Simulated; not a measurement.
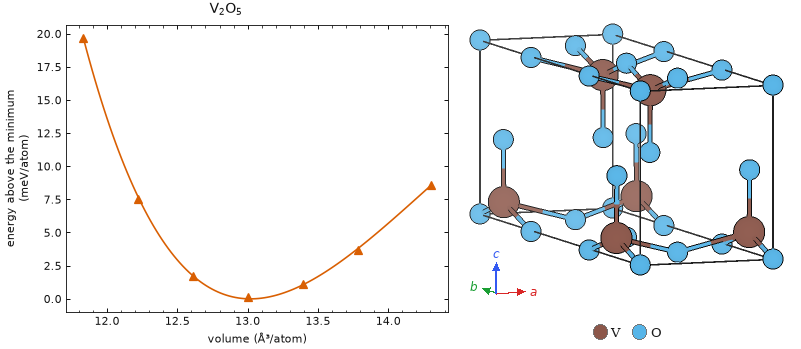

The figure shows the energy above the minimum against volume for V₂O₅, space group Pmmn (No. 59). The conventional cell is drawn beside the plot.

The given structure:
```
V O
1.0
    11.53227    0.00000    0.00000
     0.00000    4.41736    0.00000
     0.00000    0.00000    3.57338
V O
4 10
Direct
  0.14868 0.11359 0.95001
  0.35132 0.88641 0.45001
  0.85132 0.11359 0.95001
  0.64868 0.88641 0.45001
  0.00000 0.00204 0.94998
  0.50000 0.99796 0.44998
  0.14553 0.47231 0.95001
  0.35447 0.52769 0.45001
  0.85447 0.47231 0.95001
  0.64553 0.52769 0.45001
  0.18138 0.00538 0.44999
  0.31862 0.99462 0.94999
  0.81862 0.00538 0.44999
  0.68138 0.99462 0.94999
```

How it was computed, with an electronic-structure code: third-order Birch-Murnaghan fit to density functional energies at scaled volumes of the given relaxed cell, shape and atoms relaxed at each volume (as far as symmetry leaves them free); energies count from the fitted minimum; plane waves with PAW datasets, Γ-centred k mesh. Level: PBE with D3(BJ), no spin polarisation. Hubbard U_eff: V d 3.25 eV.

wave cutoff 420 eV; k mesh 4×6×8; occupations Gaussian; smearing width 0.02 eV.

From this curve and the settings, what does the calculation give for the pressure and gap on the k mesh at the same points?

The pressure falls from 6.45 GPa at volume 11.832 Å³/atom to −1.72 GPa at 14.303 Å³/atom, and changes sign near 13.02 Å³/atom. The gap on the k mesh stays open and runs from 1.887 eV at volume 11.832 Å³/atom to 2.428 eV at 14.303 Å³/atom.

```tsv
volume (Å³/atom)	pressure (GPa)	gap on the k mesh (eV)
11.832	6.45	1.887
12.222	3.57	2.015
12.612	1.39	2.125
13.003	0.03	2.232
13.393	-0.80	2.324
13.783	-1.35	2.378
14.303	-1.72	2.428
```

Caveats: pressure derivative unusual; structure snapped to symmetry.

Wall-clock times with 14 atoms in the input, where recorded: PBE+U+D3(BJ) cell relaxation, 4.1 min; PBE+U+D3(BJ) fixed-volume relaxation (6 runs), 5 to 7.1 min each. They ran on 4 threads of Intel Xeon at 2.5 GHz (Skylake/Cascade Lake). Launch command: `dft run input.yaml --threads 4 --pin off --max-ram 10240MiB --backend cpu --events-out ev --progress --plain --runs-dir out`. Each time covers all that its run computed. The hosts were shared with other jobs. The program was a development build.
